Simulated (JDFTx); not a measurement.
# CaS (Oldhamite) (Fm-3m) in JDFTx: reference runs

Aim: a first look at CaS (Oldhamite) with PBE, on the cell as given and on a disturbed one, then over a range of volumes.

Everything below comes from runs of JDFTx 1.7.0 (patched build). Logs are shortened: lines on timing, memory, paths and dates and some standing lists are left out, and cuts for length are marked. The log counts tension as positive stress, the text compression.

**1. The structure**

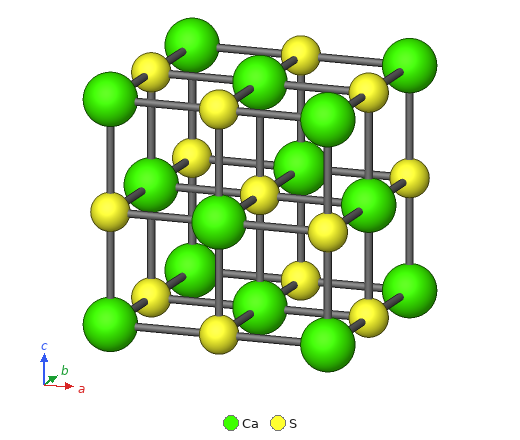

The structure, seen slightly off an axis (calcium green, sulfur yellow).

**2. Single point, PBE**

CaS.in reads:

```
lattice \
    0.0000000000     5.3724913723     5.3724913723 \
    5.3724913723     0.0000000000     5.3724913723 \
    5.3724913723     5.3724913723     0.0000000000
coords-type Lattice
ion Ca     0.0000000000     0.0000000000     0.0000000000 1
ion S      0.5000000000     0.5000000000     0.5000000000 1

ion-species pseudo/Ca.upf
ion-species pseudo/S.upf
elec-cutoff 34 272
elec-ex-corr gga-PBE
kpoint-folding 8 8 8
elec-smearing Fermi 0.0018374661
elec-n-bands 14
electronic-SCF nIterations 100 energyDiffThreshold 1e-09
electronic-minimize nIterations 30 energyDiffThreshold 1e-7
converge-empty-states yes
forces-output-coords Cartesian

dump-name run.$VAR
dump End Ecomponents EigStats BandEigs Kpoints Forces Stress
```

Potentials or basis: PseudoDojo-SR-PBE-0.5-standard.

Command:

```bash
$ jdftx -c 1 -i CaS.in -o CaS.out
```

Standard output:

```text
*************** JDFTx 1.7.0 (patched build) ***************

[... 9 lines left out ...]
---------- Initializing the Grid ----------
R =
[            0      5.37249      5.37249  ]
[      5.37249            0      5.37249  ]
[      5.37249      5.37249            0  ]
unit cell volume = 310.14
G =
[  -0.584755   0.584755   0.584755  ]
[   0.584755  -0.584755   0.584755  ]
[   0.584755   0.584755  -0.584755  ]
Minimum fftbox size, Smin = [  60  60  60  ]
Chosen fftbox size, S = [  60  60  60  ]

---------- Initializing tighter grid for wavefunction operations ----------
R =
[            0      5.37249      5.37249  ]
[      5.37249            0      5.37249  ]
[      5.37249      5.37249            0  ]
unit cell volume = 310.14
G =
[  -0.584755   0.584755   0.584755  ]
[   0.584755  -0.584755   0.584755  ]
[   0.584755   0.584755  -0.584755  ]
Minimum fftbox size, Smin = [  40  40  40  ]
Chosen fftbox size, S = [  40  40  40  ]

---------- Exchange Correlation functional ----------
Initalized PBE GGA exchange.
Initalized PBE GGA correlation.

---------- Setting up pseudopotentials ----------
Width of ionic core gaussian charges (only for fluid interactions / plotting) set to 0

Reading pseudopotential file 'pseudo/Ca.upf':
  'Ca' pseudopotential, 'PBE' functional
  Generated using ONCVPSP code by D. R. Hamann
  10 valence electrons, 3 orbitals, 6 projectors, 1001 radial grid points, with lMax = 2
    3S    l: 0   occupation:  2.0   eigenvalue: -1.730591
    3P    l: 1   occupation:  6.0   eigenvalue: -1.029278
    4S    l: 0   occupation:  2.0   eigenvalue: -0.138412
  Core radius for overlap checks: 1.78 bohrs.

Reading pseudopotential file 'pseudo/S.upf':
  'S' pseudopotential, 'PBE' functional
  Generated using ONCVPSP code by D. R. Hamann
  6 valence electrons, 2 orbitals, 6 projectors, 1001 radial grid points, with lMax = 2
    3S    l: 0   occupation:  2.0   eigenvalue: -0.634163
    3P    l: 1   occupation:  4.0   eigenvalue: -0.257567
  Core radius for overlap checks: 1.43 bohrs.

Initialized 2 species with 2 total atoms.

Folded 1 k-points by 8x8x8 to 512 k-points.

---------- Setting up k-points, bands, fillings ----------
Reduced to 29 k-points under symmetry.
Computing the number of bands and number of electrons
Calculating initial fillings.
nElectrons:  16.000000   nBands: 14   nStates: 29

----- Setting up reduced wavefunction bases (one per k-point) -----
average nbasis = 2936.119 , ideal nbasis = 2936.767

---------- Setting up ewald sum ----------
Optimum gaussian width for ewald sums = 2.440093 bohr.
Real space sum over 1331 unit cells with max indices [  5  5  5  ]
Reciprocal space sum over 2197 terms with max indices [  6  6  6  ]

---------- Allocating electronic variables ----------
Initializing wave functions:  linear combination of atomic orbitals
Note: number of bands (14) exceeds available atomic orbitals (9)
Ca pseudo-atom occupations:   s ( 2 2 )  p ( 6 )
S pseudo-atom occupations:   s ( 2 )  p ( 4 )
	FillingsUpdate:  mu: +0.378360169  nElectrons: 16.000000
LCAOMinimize: Iter:   0  F: -47.1802552369248431  |grad|_K:  4.187e-03  alpha:  1.000e+00
	FillingsUpdate:  mu: +0.349005880  nElectrons: 16.000000
LCAOMinimize: Iter:   1  F: -47.2127672887854573  |grad|_K:  8.456e-05  alpha:  5.984e-01  linmin: -3.848e-01  cgtest:  9.075e-01
LCAOMinimize: Encountered beta<0, resetting CG.
[... 4 lines of inner loops ...]
LCAOMinimize: Encountered beta<0, resetting CG.
	FillingsUpdate:  mu: +0.348597658  nElectrons: 16.000000
LCAOMinimize: Iter:   4  F: -47.2127795288944228  |grad|_K:  4.203e-08  alpha:  7.574e-01  linmin: -5.115e-04  cgtest:  1.244e-03
LCAOMinimize: Converged (|Delta F|<1.000000e-06 for 2 iters).

-------- Electronic minimization -----------
Will mix electronic density at each iteration.
	FillingsUpdate:  mu: +0.348597658  nElectrons: 16.000000
	FillingsUpdate:  mu: +0.303487042  nElectrons: 16.000000
SCF: Cycle:  0   F: -47.266707368031618   dF: -5.393e-02   |Residual|: 1.243e-01   |deigs|: 1.914e-01
	FillingsUpdate:  mu: +0.277649576  nElectrons: 16.000000
SCF: Cycle:  1   F: -47.304967582602366   dF: -3.826e-02   |Residual|: 4.240e-02   |deigs|: 4.078e-02
	FillingsUpdate:  mu: +0.267321859  nElectrons: 16.000000
SCF: Cycle:  2   F: -47.312185743114270   dF: -7.218e-03   |Residual|: 1.513e-02   |deigs|: 1.635e-02
	FillingsUpdate:  mu: +0.267403471  nElectrons: 16.000000
SCF: Cycle:  3   F: -47.312774132337893   dF: -5.884e-04   |Residual|: 5.826e-03   |deigs|: 5.408e-03
	FillingsUpdate:  mu: +0.266883860  nElectrons: 16.000000
SCF: Cycle:  4   F: -47.312919127903548   dF: -1.450e-04   |Residual|: 2.981e-03   |deigs|: 4.023e-03
	FillingsUpdate:  mu: +0.267016282  nElectrons: 16.000000
SCF: Cycle:  5   F: -47.312955510015165   dF: -3.638e-05   |Residual|: 6.687e-04   |deigs|: 2.536e-03
	FillingsUpdate:  mu: +0.267077373  nElectrons: 16.000000
SCF: Cycle:  6   F: -47.312960014690383   dF: -4.505e-06   |Residual|: 7.198e-04   |deigs|: 1.687e-03
	FillingsUpdate:  mu: +0.267130572  nElectrons: 16.000000
SCF: Cycle:  7   F: -47.312962081515735   dF: -2.067e-06   |Residual|: 3.472e-04   |deigs|: 1.383e-03
	FillingsUpdate:  mu: +0.267111675  nElectrons: 16.000000
SCF: Cycle:  8   F: -47.312962724016430   dF: -6.425e-07   |Residual|: 1.560e-04   |deigs|: 1.131e-03
	FillingsUpdate:  mu: +0.267091309  nElectrons: 16.000000
SCF: Cycle:  9   F: -47.312962976486389   dF: -2.525e-07   |Residual|: 1.264e-04   |deigs|: 9.717e-04
	FillingsUpdate:  mu: +0.267093649  nElectrons: 16.000000
SCF: Cycle: 10   F: -47.312963069245754   dF: -9.276e-08   |Residual|: 5.887e-05   |deigs|: 5.630e-04
	FillingsUpdate:  mu: +0.267091735  nElectrons: 16.000000
SCF: Cycle: 11   F: -47.312963109199003   dF: -3.995e-08   |Residual|: 2.347e-05   |deigs|: 1.001e-03
	FillingsUpdate:  mu: +0.267097396  nElectrons: 16.000000
SCF: Cycle: 12   F: -47.312963118139606   dF: -8.941e-09   |Residual|: 2.229e-05   |deigs|: 7.030e-04
	FillingsUpdate:  mu: +0.267096400  nElectrons: 16.000000
SCF: Cycle: 13   F: -47.312963123160074   dF: -5.020e-09   |Residual|: 5.316e-06   |deigs|: 6.825e-04
	FillingsUpdate:  mu: +0.267095986  nElectrons: 16.000000
SCF: Cycle: 14   F: -47.312963124118212   dF: -9.581e-10   |Residual|: 6.195e-06   |deigs|: 1.543e-04
	FillingsUpdate:  mu: +0.267095627  nElectrons: 16.000000
SCF: Cycle: 15   F: -47.312963124528132   dF: -4.099e-10   |Residual|: 7.535e-06   |deigs|: 1.622e-04
SCF: Converged (|Delta E|<1.000000e-09 for 2 iters).

Setting wave functions to eigenvectors of Hamiltonian
Converging empty states (this may take a while):
EmptyStates: None of the convergence criteria satisfied.
|deigs|: 1.887e-03

# Stress tensor in Cartesian coordinates [Eh/a0^3]:
[ -2.46336e-05            0            0  ]
[            0 -2.46336e-05            0  ]
[            0            0 -2.46336e-05  ]

# Ionic positions in lattice coordinates:
ion Ca   0.000000000000000   0.000000000000000   0.000000000000000 1
ion S   0.500000000000000   0.500000000000000   0.500000000000000 1

# Forces in Cartesian coordinates:
force Ca  -0.000000000000000   0.000000000000000  -0.000000000000000 1
force S   0.000000000000000  -0.000000000000000  -0.000000000000000 1

# Energy components:
   Eewald =      -35.1005304610780584
       EH =        9.4192263340090001
     Eloc =      -35.6394877242701682
      Enl =        4.7946450323200729
      Exc =      -10.5530655067563259
 Exc_core =        2.5623203789998259
       KE =       17.2039288222475832
-------------------------------------
     Etot =      -47.3129631245280606
       TS =        0.0000000000000693
-------------------------------------
        F =      -47.3129631245281317

IonicMinimize: Iter:   0  F: -47.312963124528132  |grad|_K:  2.742e-41
IonicMinimize: Converged (|grad|_K<1.000000e-04).

#--- Lowdin population analysis ---
# oxidation-state Ca +1.557
# oxidation-state S -1.287

Dumping 'run.eigStats' ...
	eMin: -1.217358 at state 0 ( [ +0.000000 +0.000000 +0.000000 ] spin 0 )
	HOMO: +0.223751 at state 0 ( [ +0.000000 +0.000000 +0.000000 ] spin 0 )
	mu  : +0.267093
	LUMO: +0.310270 at state 20 ( [ +0.000000 +0.500000 +0.500000 ] spin 0 )
	eMax: +0.567289 at state 28 ( [ +0.250000 +0.500000 -0.250000 ] spin 0 )
	HOMO-LUMO gap: +0.086519
	Optical gap  : +0.116246 at state 20 ( [ +0.000000 +0.500000 +0.500000 ] spin 0 )
WARNING: the last solve of the electrons (or of bands or displaced states from it) ended unconverged.
Done!
[note: the Lowdin charges miss the electrons that lie outside the files' atomic orbitals]
[note: mu as printed may lie anywhere between the filled and the empty levels]
```

Run time: 66 s. Hardware: 1 thread of Arm Neoverse V2, shared host; peak memory 0.12 GiB.

What came out:

```
Free energy            : -1287.4513 eV
Pressure               : 0.7 GPa
Band gap on the k mesh : 2.35 eV, indirect (least direct gap 3.16 eV)
```

Levels at points of the mesh, in eV from the valence-band top:
| k point | band 4 | band 5 | band 6 | band 7 | band 8 | band 9 | band 10 | band 11 | band 12 | band 13 |
| --- | --- | --- | --- | --- | --- | --- | --- | --- | --- | --- |
| (0.00, 0.00, 0.00) | -20.19 | -11.34 | 0.00 | 0.00 | 0.00 | 4.16 | 4.16 | 4.16 | 4.18 | 4.76 |
| (0.00, 0.00, 0.50) | -20.20 | -10.52 | -3.10 | -1.16 | -1.16 | 5.23 | 6.07 | 6.20 | 6.20 | 8.16 |
| (0.00, 0.50, 0.50) | -20.24 | -10.71 | -2.28 | -0.81 | -0.81 | 2.35 | 5.60 | 6.05 | 6.79 | 6.79 |

Caveat: the empty levels aren't tightly converged. A k mesh can miss the band edges.

**3. Single point, PBE (atoms moved at random, drawn with an rms of 0.05 Å)**

CaS.in: that of step 2 with these lines changed.

```diff
@@ -5,4 +5,4 @@
 coords-type Lattice
-ion Ca     0.0000000000     0.0000000000     0.0000000000 1
-ion S      0.5000000000     0.5000000000     0.5000000000 1
+ion Ca    -0.0049890000     0.0048870000    -0.0026080000 1
+ion S      0.5100170000     0.5018880000     0.4988430000 1
```

Potentials or basis: PseudoDojo-SR-PBE-0.5-standard.

Command:

```bash
$ jdftx -c 1 -i CaS.in -o CaS.out
```

Standard output:

```text
*************** JDFTx 1.7.0 (patched build) ***************

Input parsed successfully to the following command list (including defaults):
[... the input with its defaults ...]

---------- Setting up symmetries ----------

Found 48 point-group symmetries of the bravais lattice
Found 1 space-group symmetries with basis
Applied RMS atom displacement 0 bohrs to make symmetries exact.

---------- Initializing the Grid ----------
R =
[            0      5.37249      5.37249  ]
[      5.37249            0      5.37249  ]
[      5.37249      5.37249            0  ]
unit cell volume = 310.14
G =
[  -0.584755   0.584755   0.584755  ]
[   0.584755  -0.584755   0.584755  ]
[   0.584755   0.584755  -0.584755  ]
Minimum fftbox size, Smin = [  60  60  60  ]
Chosen fftbox size, S = [  60  60  60  ]

---------- Initializing tighter grid for wavefunction operations ----------
R =
[            0      5.37249      5.37249  ]
[      5.37249            0      5.37249  ]
[      5.37249      5.37249            0  ]
unit cell volume = 310.14
G =
[  -0.584755   0.584755   0.584755  ]
[   0.584755  -0.584755   0.584755  ]
[   0.584755   0.584755  -0.584755  ]
Minimum fftbox size, Smin = [  40  40  40  ]
Chosen fftbox size, S = [  40  40  40  ]

---------- Exchange Correlation functional ----------
Initalized PBE GGA exchange.
Initalized PBE GGA correlation.

---------- Setting up pseudopotentials ----------
Width of ionic core gaussian charges (only for fluid interactions / plotting) set to 0

Reading pseudopotential file 'pseudo/Ca.upf':
  'Ca' pseudopotential, 'PBE' functional
  Generated using ONCVPSP code by D. R. Hamann
  10 valence electrons, 3 orbitals, 6 projectors, 1001 radial grid points, with lMax = 2
    3S    l: 0   occupation:  2.0   eigenvalue: -1.730591
    3P    l: 1   occupation:  6.0   eigenvalue: -1.029278
    4S    l: 0   occupation:  2.0   eigenvalue: -0.138412
  Core radius for overlap checks: 1.78 bohrs.
[... 49 lines left out ...]
	FillingsUpdate:  mu: +0.301555574  nElectrons: 16.000000
SCF: Cycle:  0   F: -47.267400455941697   dF: -5.382e-02   |Residual|: 1.225e-01   |deigs|: 1.800e-01
	FillingsUpdate:  mu: +0.276650672  nElectrons: 16.000000
SCF: Cycle:  1   F: -47.304832471985861   dF: -3.743e-02   |Residual|: 4.173e-02   |deigs|: 4.056e-02
	FillingsUpdate:  mu: +0.266951656  nElectrons: 16.000000
SCF: Cycle:  2   F: -47.311929073956527   dF: -7.097e-03   |Residual|: 1.515e-02   |deigs|: 1.624e-02
	FillingsUpdate:  mu: +0.267201771  nElectrons: 16.000000
SCF: Cycle:  3   F: -47.312565283671212   dF: -6.362e-04   |Residual|: 5.585e-03   |deigs|: 5.595e-03
	FillingsUpdate:  mu: +0.266892681  nElectrons: 16.000000
SCF: Cycle:  4   F: -47.312711543364877   dF: -1.463e-04   |Residual|: 3.020e-03   |deigs|: 4.074e-03
	FillingsUpdate:  mu: +0.267052298  nElectrons: 16.000000
SCF: Cycle:  5   F: -47.312754159822120   dF: -4.262e-05   |Residual|: 5.297e-04   |deigs|: 2.601e-03
	FillingsUpdate:  mu: +0.267102683  nElectrons: 16.000000
SCF: Cycle:  6   F: -47.312759906991076   dF: -5.747e-06   |Residual|: 8.300e-04   |deigs|: 1.658e-03
	FillingsUpdate:  mu: +0.267155852  nElectrons: 16.000000
SCF: Cycle:  7   F: -47.312762787142532   dF: -2.880e-06   |Residual|: 3.119e-04   |deigs|: 1.151e-03
	FillingsUpdate:  mu: +0.267150158  nElectrons: 16.000000
SCF: Cycle:  8   F: -47.312763507606363   dF: -7.205e-07   |Residual|: 1.697e-04   |deigs|: 1.037e-03
	FillingsUpdate:  mu: +0.267133548  nElectrons: 16.000000
SCF: Cycle:  9   F: -47.312763849600621   dF: -3.420e-07   |Residual|: 1.146e-04   |deigs|: 1.891e-03
	FillingsUpdate:  mu: +0.267136619  nElectrons: 16.000000
SCF: Cycle: 10   F: -47.312763962930163   dF: -1.133e-07   |Residual|: 5.806e-05   |deigs|: 1.198e-03
	FillingsUpdate:  mu: +0.267134551  nElectrons: 16.000000
SCF: Cycle: 11   F: -47.312764005553831   dF: -4.262e-08   |Residual|: 2.672e-05   |deigs|: 9.839e-04
	FillingsUpdate:  mu: +0.267135016  nElectrons: 16.000000
SCF: Cycle: 12   F: -47.312764020496985   dF: -1.494e-08   |Residual|: 1.189e-05   |deigs|: 9.907e-04
	FillingsUpdate:  mu: +0.267134741  nElectrons: 16.000000
SCF: Cycle: 13   F: -47.312764026421021   dF: -5.924e-09   |Residual|: 4.713e-06   |deigs|: 9.454e-04
	FillingsUpdate:  mu: +0.267134975  nElectrons: 16.000000
SCF: Cycle: 14   F: -47.312764028466503   dF: -2.045e-09   |Residual|: 5.166e-06   |deigs|: 6.659e-04
	FillingsUpdate:  mu: +0.267134908  nElectrons: 16.000000
SCF: Cycle: 15   F: -47.312764029233335   dF: -7.668e-10   |Residual|: 4.668e-06   |deigs|: 4.765e-04
	FillingsUpdate:  mu: +0.267134394  nElectrons: 16.000000
SCF: Cycle: 16   F: -47.312764029515350   dF: -2.820e-10   |Residual|: 1.014e-06   |deigs|: 9.633e-04
SCF: Converged (|Delta E|<1.000000e-09 for 2 iters).

Setting wave functions to eigenvectors of Hamiltonian
Converging empty states (this may take a while): |deigs|: 2.099e-03

# Stress tensor in Cartesian coordinates [Eh/a0^3]:
[ -2.41068e-05 -1.14444e-07 -8.39902e-08  ]
[ -1.14444e-07 -2.99587e-05  9.00649e-07  ]
[ -8.39902e-08  9.00649e-07 -2.71966e-05  ]

# Ionic positions in lattice coordinates:
ion Ca  -0.004989000000000   0.004887000000000  -0.002608000000000 1
ion S   0.510017000000000   0.501888000000000   0.498843000000000 1

# Forces in Cartesian coordinates:
force Ca  -0.000272270463550   0.002932189019713   0.002128763787988 1
force S   0.000272876692633  -0.002934759925842  -0.002128665420757 1

# Energy components:
   Eewald =      -35.0956499276312925
       EH =        9.4244135660367760
     Eloc =      -35.6505126575026168
      Enl =        4.7946649025581900
      Exc =      -10.5534540750994665
 Exc_core =        2.5623203428072823
       KE =       17.2054538193158386
-------------------------------------
     Etot =      -47.3127640295152929
       TS =        0.0000000000000593
-------------------------------------
        F =      -47.3127640295153498

IonicMinimize: Iter:   0  F: -47.312764029515350  |grad|_K:  2.098e-03
IonicMinimize: None of the convergence criteria satisfied after 0 iterations.

#--- Lowdin population analysis ---
# oxidation-state Ca +1.557
# oxidation-state S -1.287

Dumping 'run.eigStats' ...
	eMin: -1.217268 at state 0 ( [ +0.000000 +0.000000 +0.000000 ] spin 0 )
	HOMO: +0.223517 at state 0 ( [ +0.000000 +0.000000 +0.000000 ] spin 0 )
	mu  : +0.267134
	LUMO: +0.310464 at state 230 ( [ +0.500000 +0.000000 +0.500000 ] spin 0 )
	eMax: +0.567037 at state 245 ( [ +0.500000 +0.250000 -0.250000 ] spin 0 )
	HOMO-LUMO gap: +0.086947
	Optical gap  : +0.116469 at state 230 ( [ +0.500000 +0.000000 +0.500000 ] spin 0 )
Done!
[note: the Lowdin charges miss the electrons that lie outside the files' atomic orbitals]
[note: mu as printed may lie anywhere between the filled and the empty levels]
```

Run time: 9.9 min. Hardware: 1 thread of Arm Neoverse V2, shared host; peak memory 0.63 GiB.

Results:

| Quantity | Value |
| --- | --- |
| Free energy | -1287.4459 eV |
| Pressure | 0.8 GPa |
| Largest force | 0.187 eV/Å |
| Band gap on the k mesh | 2.37 eV, indirect (least direct gap 3.17 eV) |

Forces in eV/Å, atoms in the order of the input:
```
Ca  -0.014  0.151  0.109
S    0.014 -0.151 -0.109
```

Levels at points of the mesh, in eV from the valence-band top:
```
           k point  band 5  band 6  band 7  band 8  band 9  band 10  band 11  band 12
(0.00, 0.00, 0.00)  -11.33    0.00    0.00    0.00    4.17     4.18     4.18     4.19
(0.00, 0.00, 0.50)  -10.51   -3.09   -1.15   -1.15    5.22     6.07     6.21     6.21
(0.00, 0.50, 0.00)  -10.51   -3.09   -1.15   -1.15    5.22     6.07     6.21     6.21
(0.00, 0.50, 0.50)  -10.70   -2.28   -0.81   -0.81    2.37     5.61     6.05     6.80
(0.50, 0.00, 0.00)  -10.52   -3.09   -1.16   -1.15    5.23     6.08     6.21     6.21
(0.50, 0.00, 0.50)  -10.70   -2.28   -0.81   -0.80    2.37     5.61     6.05     6.78
(0.50, 0.50, 0.00)  -10.70   -2.28   -0.81   -0.80    2.37     5.61     6.05     6.79
(0.50, 0.50, 0.50)  -10.52   -3.09   -1.16   -1.15    5.23     6.08     6.21     6.21
```

**4. Equation of state, PBE, 21.60 Å³/atom (volume scaled by 0.94)**

CaS.in reads:

```
lattice \
    0.0000000000     5.2628179176     5.2628179176 \
    5.2628179176     0.0000000000     5.2628179176 \
    5.2628179176     5.2628179176     0.0000000000
coords-type Lattice
ion Ca     0.0000000000     0.0000000000     0.0000000000 1
ion S      0.5000000000     0.5000000000     0.5000000000 1

ion-species pseudo/Ca.upf
ion-species pseudo/S.upf
elec-cutoff 34 272
elec-ex-corr gga-PBE
kpoint-folding 8 8 8
elec-smearing Fermi 0.0018374661
elec-n-bands 14
electronic-SCF nIterations 100 energyDiffThreshold 1e-09
electronic-minimize nIterations 30 energyDiffThreshold 1e-7
forces-output-coords Cartesian

dump-name run.$VAR
dump End Ecomponents EigStats BandEigs Kpoints Forces Stress
```

Command:

```bash
$ jdftx -c 1 -i CaS.in -o CaS.out
```

It took 59 s on 1 thread of Arm Neoverse V2, shared host; peak memory 0.1 GiB.

Results (log left out):

```yaml
Free_energy: -1287.4042 eV
Pressure: 4.9 GPa
Band_gap_on_the_k_mesh: 2.20 eV, indirect (least direct gap 3.05 eV)
```

**5. Equation of state, PBE, 22.06 Å³/atom (volume scaled by 0.96)**

CaS.in: that of step 4 with these lines changed.

```diff
@@ -1,5 +1,5 @@
 lattice \
-    0.0000000000     5.2628179176     5.2628179176 \
-    5.2628179176     0.0000000000     5.2628179176 \
-    5.2628179176     5.2628179176     0.0000000000
+    0.0000000000     5.2998812366     5.2998812366 \
+    5.2998812366     0.0000000000     5.2998812366 \
+    5.2998812366     5.2998812366     0.0000000000
 coords-type Lattice
```

Command:

```bash
$ jdftx -c 1 -i CaS.in -o CaS.out
```

Run time: 60 s. Hardware: 1 thread of Arm Neoverse V2, shared host; peak memory 0.11 GiB.

The run converged. Its results:

- Free energy: -1287.4281 eV
- Pressure: 3.4 GPa
- Band gap on the k mesh: 2.26 eV, indirect (least direct gap 3.09 eV)

(Part 1 of 2 ends here.)
